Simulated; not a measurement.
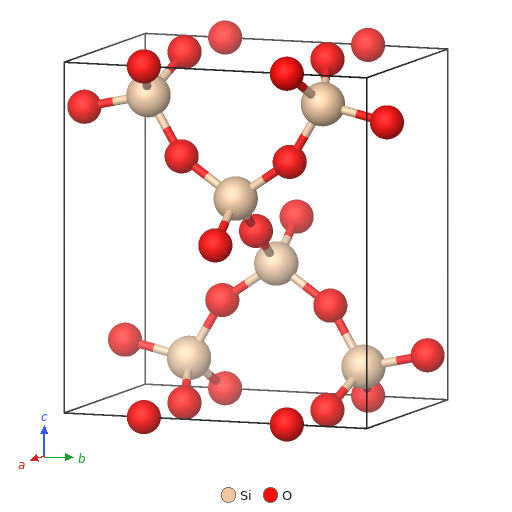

System: SiO₂, space group Pmma (No. 51). The picture shows the conventional cell.

Starting cell:
```cif
data_structure
_symmetry_space_group_name_H-M 'P 1'
_symmetry_Int_Tables_number 1
_cell_length_a 5.2387
_cell_length_b 7.4331
_cell_length_c 8.1273
_cell_angle_alpha 90.000
_cell_angle_beta 90.000
_cell_angle_gamma 90.000
_cell_volume 316.48
loop_
_atom_site_label
_atom_site_type_symbol
_atom_site_fract_x
_atom_site_fract_y
_atom_site_fract_z
_atom_site_occupancy
Si1 Si 0.25000 0.21168 0.10496 1
Si2 Si 0.75000 0.78832 0.89504 1
Si3 Si 0.75000 0.21168 0.89504 1
Si4 Si 0.25000 0.78832 0.10496 1
Si5 Si 0.25000 0.50000 0.38678 1
Si6 Si 0.75000 0.50000 0.61322 1
O1 O 0.00000 0.26373 0.00000 1
O2 O 0.50000 0.73627 0.00000 1
O3 O 0.00000 0.73627 0.00000 1
O4 O 0.50000 0.26373 0.00000 1
O5 O 0.25000 0.00000 0.14737 1
O6 O 0.75000 0.00000 0.85263 1
O7 O 0.25000 0.32143 0.27463 1
O8 O 0.75000 0.67857 0.72537 1
O9 O 0.75000 0.32143 0.72537 1
O10 O 0.25000 0.67857 0.27463 1
O11 O 0.50000 0.50000 0.50000 1
O12 O 0.00000 0.50000 0.50000 1
```

Input of one of the runs behind the figure:
```
crystal:
  lattice:
    - [5.23827461, 0.0, 0.0]
    - [0.0, 7.44058448, 0.0]
    - [0.0, 0.0, 8.12286306]
  atoms:
    - { symbol: Si, position: [0.25, 0.21134974, 0.10525569] }
    - { symbol: Si, position: [0.75, 0.78865026, 0.89474431] }
    - { symbol: Si, position: [0.75, 0.21134974, 0.89474431] }
    - { symbol: Si, position: [0.25, 0.78865026, 0.10525569] }
    - { symbol: Si, position: [0.25, 0.5, 0.38688496] }
    - { symbol: Si, position: [0.75, 0.5, 0.61311504] }
    - { symbol: O, position: [0.0, 0.26266146, 0.0] }
    - { symbol: O, position: [0.5, 0.73733854, 0.0] }
    - { symbol: O, position: [0.0, 0.73733854, 0.0] }
    - { symbol: O, position: [0.5, 0.26266146, 0.0] }
    - { symbol: O, position: [0.25, 0.0, 0.14827792] }
    - { symbol: O, position: [0.75, 0.0, 0.85172208] }
    - { symbol: O, position: [0.25, 0.32187985, 0.27441452] }
    - { symbol: O, position: [0.75, 0.67812015, 0.72558548] }
    - { symbol: O, position: [0.75, 0.32187985, 0.72558548] }
    - { symbol: O, position: [0.25, 0.67812015, 0.27441452] }
    - { symbol: O, position: [0.5, 0.5, 0.5] }
    - { symbol: O, position: [0.0, 0.5, 0.5] }
basis:
  ecutwfc: 500
kpoints:
  mp_grid: { grid: [4, 4, 4] }
hamiltonian:
  xc: r2scan
scf:
  occupations: { method: gaussian, width: 0.02 }
output:
  forces: true
  stress: true
  eigenvalues: true
  write_density: true
  write_potential: true
  elf: true
  volumetric_format: npy
relax:
  adjacent_minimum: "off"
  f_tol: 0.005
  max_steps: 80
  cell: { stress_tol: 0.05 }
```

Command:
```bash
dft run input.yaml --threads 4 --pin off --max-ram 10240MiB --backend cpu --events-out ev --progress --plain --runs-dir out
```

Computed with an electronic-structure code: third-order Birch-Murnaghan fit to density functional energies at scaled volumes of the given relaxed cell, shape and atoms relaxed at each volume; energies count from the fitted minimum; plane waves with PAW datasets, Γ-centred k mesh. Level: r2SCAN, no spin polarisation.

wave cutoff 500 eV; k mesh 4×4×4; occupations Gaussian; smearing width 0.02 eV.

Describe the result: the energy above the minimum against volume. The volume takes the values 15.472, 16.000, 16.527, 17.055, 17.582, 18.109, 18.637, 19.340 Å³/atom.

A third-order Birch–Murnaghan fit gives V0 = 17.52 Å³/atom, B0 = 87.8 GPa. The energy above the minimum is 66.3 meV/atom at volume 15.472 Å³/atom and 50.3 meV/atom at 19.340 Å³/atom; the lowest computed point is at volume 17.582 Å³/atom (0.8 meV/atom).

| volume (Å³/atom) | energy above the minimum (meV/atom) |
| --- | --- |
| 15.472 | 66.3 |
| 16.000 | 35.5 |
| 16.527 | 15.4 |
| 17.055 | 4.3 |
| 17.582 | 0.8 |
| 18.109 | 4.9 |
| 18.637 | 18.2 |
| 19.340 | 50.3 |

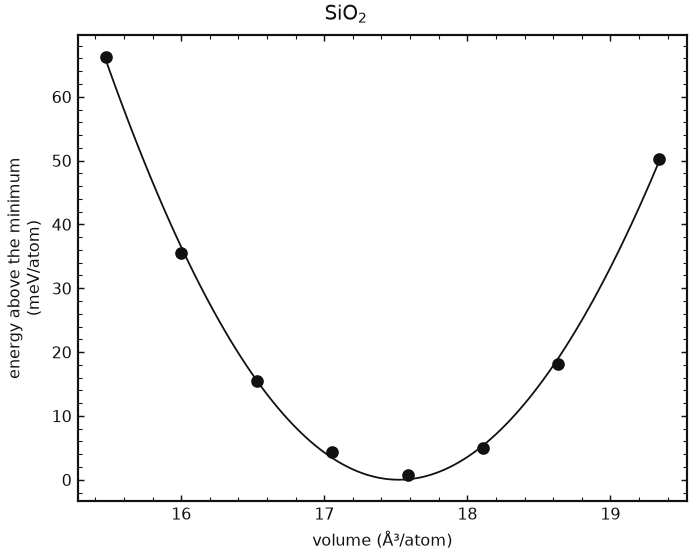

Keep in mind: poor fit; pressure derivative unusual; xc potential rough in thin density.

Wall time of the runs with 18 atoms in the input, where recorded: r2SCAN fixed-volume relaxation (7 runs), 1.9 to 2.7 min each; r2SCAN cell relaxation, 2.7 min. They ran on 4 threads of Intel Xeon Platinum 8175M (Skylake/Cascade Lake). The times give a sense of scale, and aren't a controlled comparison. The hosts were shared, so the times are rough. The program was a development build.
